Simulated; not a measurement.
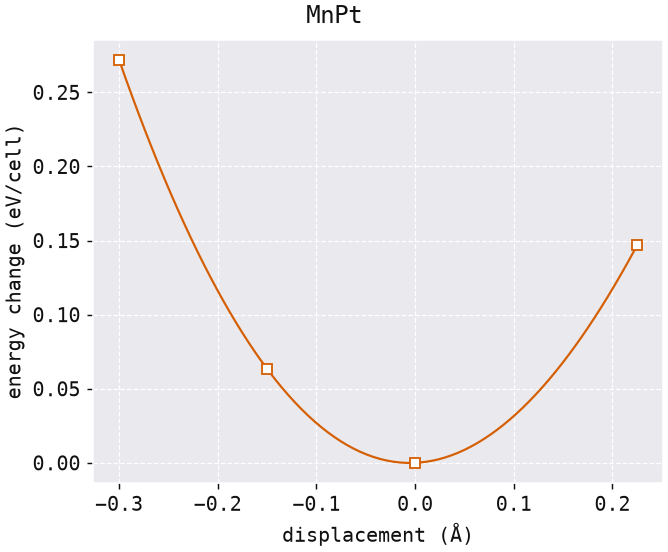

The plot gives the computed energy change against displacement for MnPt, space group P4/mmm (No. 123).

Structure:
```xyz
2
Lattice="2.8300 0.0000 0.0000 0.0000 2.8300 0.0000 0.0000 0.0000 3.6600" Properties=species:S:1:pos:R:3 pbc="T T T"
Mn    0.0000    0.0000    0.0000
Pt    1.4150    1.4150    1.8300
```

How it was computed, with an electronic-structure code: all atoms of one element of a crystal moved along a line, all else fixed, by plane-wave density functional theory with PAW datasets, free energies less that of the undisturbed cell, pressure positive in compression; scalar-relativistic. Level: PBEsol, collinear spin.

| setting | value |
| --- | --- |
| wave cutoff | 420 eV |
| k mesh | 16×16×14 |
| occupations | Gaussian |
| smearing width | 0.15 eV |
| k shift | (0, 0, 0) (mesh steps) |
| start | as given |
| moved element | Mn |
| direction | (−0.5218, −0.5218, −0.6748) (Cartesian unit vector) |

From this curve and the settings, what does the calculation give for the force along the direction (sum over moved atoms), pressure and total moment at the same points?

The force along the direction (sum over moved atoms) falls from 1.99 eV/Å at displacement −0.300 Å to −1.37 eV/Å at 0.225 Å, and changes sign near 0.00 Å. The pressure goes from 2.244 GPa at displacement −0.300 Å to −0.535 GPa at 0.225 Å, not monotonically, with a low of −4.159 GPa at 0.000 Å, and changes sign near −0.23 Å. The total moment stays at about 4.156 μB/cell.

```tsv
displacement (Å)	force along the direction (sum over moved atoms) (eV/Å)	pressure (GPa)	total moment (μB/cell)
-0.300	1.99	2.244	4.150
-0.150	0.86	-2.547	4.159
0.000	0.00	-4.159	4.154
0.225	-1.37	-0.535	4.160
```

Keep in mind: reference crystal is not relaxed; state may not be the lowest.

Timing: 4 of the runs behind this (PBEsol single point; inputs of 2 atoms) took 44 s to 3.8 min of wall time each, on one thread of Arm Neoverse V1. Launch command: `dft run input.yaml --threads 1 --pin off --max-ram 2560MiB --backend cpu --events-out ev --progress --plain --runs-dir out`. The hosts were shared, and the program was a development build.
